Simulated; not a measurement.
**Run report: ZnSe, field-gradient calculation**

System: ZnSe (2 atoms in the cell).
Method: DFT, LDA, PAW with the program's default frozen-core files, scalar-relativistic, no spin polarisation.

The structure derives from an entry of the Crystallography Open Database. It belongs to a series of runs on one base structure; here: equal xx and yy strain of +2 %, PAW files. Figures and captions count atoms from 1; the log counts them from 0 in places.

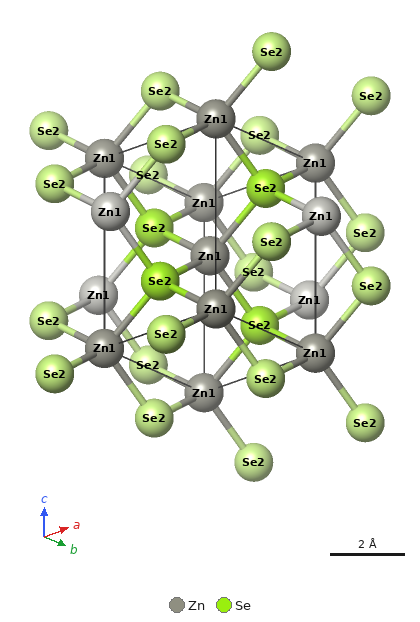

Figure 1. The structure as given in the input (ball-and-stick view of the cell 2 times as large as that of the calculation, set on its symmetry axes, seen at an oblique angle; neighbours outside the cell are drawn fainter; atoms are numbered from 1 in the order of the input). Near neighbours in the crystal (not all of them lie inside the picture): Zn has 4 Se at 2.49 Å; Se has 4 Zn at 2.49 Å.

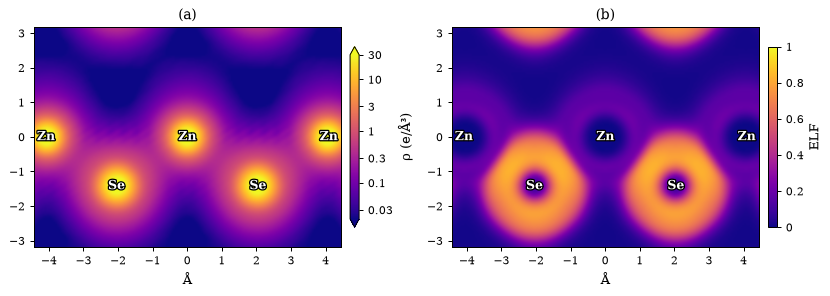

Figure 2. (a) valence charge density (pseudo); (b) electron localisation function on the (100) plane of the conventional cell. Atoms in the plane: Zn and Se. Zn–Se (2.49 Å): ρ is about 0.44 e/Å³ halfway; the ELF is about 0.60 at the midpoint. Away from the nuclei the density in this plane falls to 0.01 e/Å³ at its lowest. The fields are those of the smooth PAW valence density.

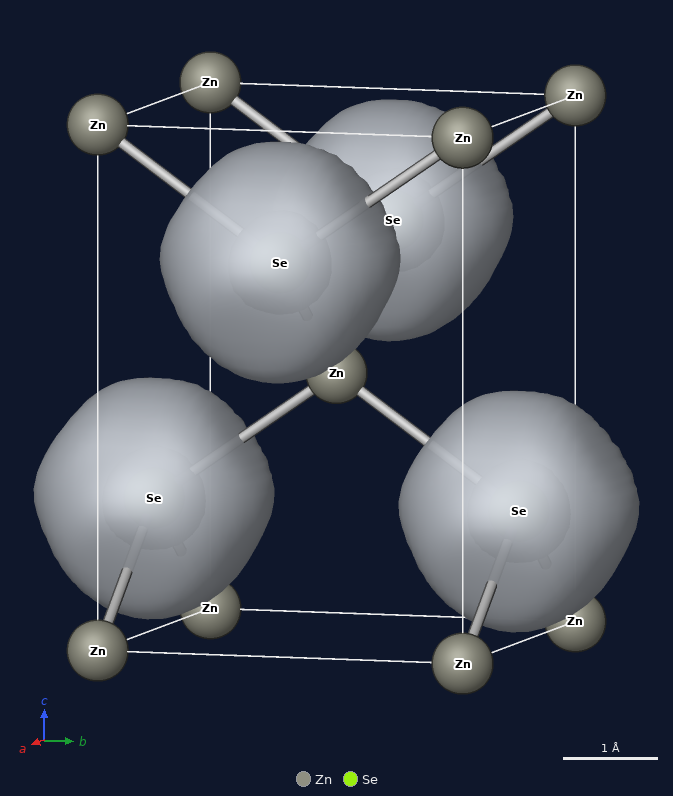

Figure 3. Isosurface of the ELF at 0.65 (grey), seen slightly off an axis. Core shells and regions of very low density are left out. Sticks mark near contacts. The outline is the cell set on symmetry axes. Profiles from the grid: Zn–Se (2.49 Å): the ELF is about 0.60 at the midpoint.

The input that produced these results follows, with the program's output.

The input
```yaml
crystal:
  lattice:
    - [0.0, 2.890476, 2.8338]
    - [2.890476, 0.0, 2.8338]
    - [2.890476, 2.890476, 0.0]
  atoms:
    - { symbol: Zn, position: [0.0, 0.0, 0.0] }
    - { symbol: Se, position: [0.75, 0.75, 0.75] }
kpoints:
  mp_grid: { grid: [8, 8, 8] }
scf:
  occupations: { method: fermi_dirac, width: 0.03 }
hamiltonian:
  xc: lda
  pseudopotentials: { kind: paw }
output:
  forces: true
  stress: true
  eigenvalues: true
  efg: { contact_densities: true }
  write_density: true
  write_potential: true
  elf: true
  volumetric_format: npy
```

Launched with:
```bash
dft run input.yaml --threads 1 --pin off --max-ram 3072MiB --backend cpu --events-out ev --progress --plain --runs-dir out
```

Log
```
Engine: dft, aarch64-unknown-linux-gnu
Pseudopotentials: kind: paw
Pseudopotential: Zn, paw, valence charge 12, recommended cutoff 420 eV (normal), Zn.paw
Pseudopotential: Se, paw, valence charge 16, recommended cutoff 420 eV (normal), Se.paw
Functional definition: SPW92
  exchange = slater_x
  correlation = pw_c
Crystal: 2 atoms, lattice volume = 47.352 Å³
Basis set: ecut = 420 eV, 925 PW (Γ)
Bands: 18, of which v1, the nominal top of the filled ones, is band 14 counted from 1 (13 counted from 0)
Symmetry: 8 space group operations
Space group: I-4m2 (ITA 119), of the structure as read, at distance tolerance 3.6e-5 Å
k-points: 59 of 512 (time reversal used)
Non-local potential: Zn, projectors of the file, l = 0: 2, l = 1: 2, l = 2: 3, l = 3: 1
Non-local potential: Se, projectors of the file, l = 0: 2, l = 1: 2, l = 2: 3, l = 3: 1
PAW form: soft (Blöchl's): semilocal exchange-correlation on the pseudo side does not see the compensation charge
PAW frozen core: Zn, regenerated for the run's functional, and the local potential with it (the file was generated under x = pbe(κ = 0.804, μ = 0.2195149727645171), c = pbe(β = 0.06672455060314922))
PAW frozen core: Se, regenerated for the run's functional, and the local potential with it (the file was generated under x = pbe(κ = 0.804, μ = 0.2195149727645171), c = pbe(β = 0.06672455060314922))
PAW one-centre angular grid: Zn, 590 points (default); XC on 64 Gauss nodes
PAW one-centre angular grid: Se, 590 points (default); XC on 64 Gauss nodes
Initial density: superposition of atomic densities (neutral atoms: chi_scale 0, normalization atom), corrected by the library's trained network
Initial wavefunctions: pseudopotential atomic-orbital guess
Functional: x = slater, c = lda
SCF iter   1: F=—  HF=-8630.774268 eV  |F-HF|=—  |Δ(HF+E_count)|=         —  Δρ=5.28e-3  dr2=8.66e-3  ethr=1.77e-3  ⟨swp⟩=6.0  Hψ=5406  notcnv=0
preconditioner: auto → none  [insulator: Δε(μ)=0.788 eV  Ē_g=11.654 eV  σ=0.030 eV  W_gap=1.00  n_scr=14 (ndim 8)  ℏωp=22.9 eV  f_vac=0.132  D(μ)=0.00/eV (n_scr^D=0)  ε∞_Penn≈4.9]
SCF iter   2: F=—  HF=-8630.771589 eV  |F-HF|=—  |Δ(HF+E_count)|=   2.68e-3  Δρ=2.06e-3  dr2=9.27e-4  ethr=3.09e-5  ⟨swp⟩=2.0  Hψ=2240  notcnv=0
SCF iter   3: F=—  HF=-8630.771472 eV  |F-HF|=—  |Δ(HF+E_count)|=   1.16e-4  Δρ=1.21e-3  dr2=2.96e-4  ethr=3.31e-6  ⟨swp⟩=2.0  Hψ=1394  notcnv=0
SCF iter   4: F=—  HF=-8630.771437 eV  |F-HF|=—  |Δ(HF+E_count)|=   3.54e-5  Δρ=3.62e-4  dr2=5.98e-5  ethr=1.06e-6  ⟨swp⟩=2.0  Hψ=1534  notcnv=0
SCF iter   5: F=—  HF=-8630.771405 eV  |F-HF|=—  |Δ(HF+E_count)|=   3.16e-5  Δρ=2.47e-5  dr2=4.36e-7  ethr=2.14e-7  ⟨swp⟩=2.0  Hψ=1534  notcnv=0
SCF iter   6: F=-8630.771405 eV  HF=-8630.771405 eV  |F-HF|=3.70e-9  |Δ(HF+E_count)|=   1.06e-7  Δρ=5.82e-6  dr2=7.49e-9  ethr=3.57e-10  ⟨swp⟩=8.9  Hψ=7660  notcnv=0
SCF 1 converged in 6 iterations: F = -8630.771405 eV  dr2 = 7.49e-9
  greatest PAW one-centre occupation: 1.000 electrons in one spin orbital (limit 2), on the Se atom at site 1 (counted from 0), in its partial waves of l = 2
SCF converged after 6 iterations
Free energy (F): -8630.771405 eV
Harris-Foulkes:  -8630.771405 eV  (|F-HF|=3.70e-9)
Internal energy: -8630.771405 eV  (E = F + TS)
E sigma→0 (E₀):  -8630.771405 eV
Fermi energy:    6.387618 eV
--- Per-component energies (eV) ---
  E_band       = -406.003342
  E_kinetic    = 249.847734
  E_local      = -4462.579894  (includes V_loc(G=0)·N_el)
  E_nonlocal   = 28.147293
  E_hartree    = 2057.772040
  E_xc         = -238.305155
  E_vxc        = -151.018039  (∫ρ·V_xc dr)
  E_paw        = -3584.014332  (= ΣΔE_a)
  E_vpaw       = -185.944258  (= ΣTr[D̂ρ^β])
  E_aug_tail   = -0.000942  (compensation charges beyond the density's cutoff)
  E_ewald      = -2685.412654
  E_core_change = 3.774504  (= ΣΔE_core)
  E_smearing   = -0.000000  (= −TS)
  E_closure    = -0.000000  (closes the sum)
  Σ components = -8630.771405   (vs F -8630.771405, Δ=0.00e0)
--- Forces (eV/Å), atoms counted from 1 ---
  atom   1  Zn    -0.00000000     0.00000000    -0.00000000
  atom   2  Se     0.00000000     0.00000000     0.00000000
  max |Σ_I F_I| component: 9.71e-17 eV/Å
--- Stress (GPa, compression-positive) ---
       -5.662133       0.000000       0.000000
        0.000000      -5.662133       0.000000
        0.000000       0.000000      -4.889121
  P = ⅓ Tr σ = -5.4045 GPa (-54.045 kbar)
--- PAW observables at the nuclei: V_zz in 10²¹ V/m², potentials from the cell's mean, atoms counted from 1 ---
  atom   1  Zn V_zz =    +0.330554   η = 0.0000   by run symmetry: allowed
            electrostatic potential = -3941.327617 V   contact ρ = 165744.022693 e/Å³
  atom   2  Se V_zz =    -0.823581   η = 0.0000   by run symmetry: allowed
            electrostatic potential = -4708.827229 V   contact ρ = 261620.590053 e/Å³
--- Band table (eV; the first three rows and the last of 59) ---
  k-point 0: bands = ["-41.0545", "-41.0515", "-41.0515", "-41.0506", "-41.0467", "-7.1511", "-0.6018", "-0.6018", "-0.5940", "-0.2753", "-0.2723", "5.9009", "5.9009", "5.9694", "6.7990", "11.6417", "11.6533", "11.6533"]
  k-point 1: bands = ["-41.0545", "-41.0515", "-41.0515", "-41.0506", "-41.0467", "-7.0578", "-0.5916", "-0.5878", "-0.5808", "-0.2761", "-0.2739", "4.5604", "5.7528", "5.8100", "7.8619", "11.5239", "11.8880", "11.8976"]
  k-point 2: bands = ["-41.0545", "-41.0514", "-41.0514", "-41.0505", "-41.0467", "-6.8168", "-0.5575", "-0.5512", "-0.5309", "-0.2737", "-0.2735", "2.9040", "5.4356", "5.5161", "8.3773", "12.1585", "12.2218", "12.3422"]
  k-point 58: bands = ["-41.0547", "-41.0512", "-41.0512", "-41.0504", "-41.0468", "-6.1648", "-0.5504", "-0.3773", "-0.3773", "-0.2291", "-0.0951", "1.3458", "3.7952", "3.7952", "8.7694", "9.1232", "16.2535", "16.7252"]
```

File rho_z.tsv
```
# z_ang	rho[e/angstrom^3]
# format = dft-planar-average/11
# lattice	0.000000000	2.890476000	2.833800000
# lattice	2.890476000	0.000000000	2.833800000
# lattice	2.890476000	2.890476000	0.000000000
# sites	2
# site	30	0.000000000	0.000000000	0.000000000
# site	34	4.335714000	4.335714000	4.250700000
0.000000	1.256113e0
0.136258	1.107227e0
0.272517	8.137602e-1
0.408775	5.260653e-1
0.545033	3.272839e-1
0.681292	2.133955e-1
0.817550	1.508758e-1
0.953808	1.144785e-1
1.090067	9.318500e-2
1.226325	8.253518e-2
1.362583	7.969589e-2
1.498842	8.322608e-2
1.635100	9.230785e-2
1.771358	1.072421e-1
1.907617	1.282917e-1
2.043875	1.559723e-1
2.180134	1.963307e-1
2.316392	2.631658e-1
2.452650	3.788652e-1
2.588909	5.722288e-1
2.725167	8.542801e-1
2.861425	1.173580e0
2.997684	1.405541e0
3.133942	1.433283e0
3.270200	1.259864e0
3.406459	1.013615e0
3.542717	8.444961e-1
3.678975	8.383172e-1
3.815234	9.888594e-1
3.951492	1.185418e0
```

Summary

- outcome: converged
- space group (tolerance 0.01 Å): I-4m2 (119)
- electrons treated: 28
- free energy: −8630.7714 eV
- Fermi energy: 6.388 eV
- pressure: −5.40 GPa
- field gradient V_zz (10²¹ V/m²): Zn 0.33, Se −0.82
- largest force (length of the vector): under 0.001 eV/Å
- hardware: 1 thread of Arm Neoverse V1, 24 GiB of memory available, shared host
- wall time: 8.6 s
- peak memory: 0.4 GiB

The cell is under a tension of 5.4 GPa at this level, so it is not at its volume of zero pressure.
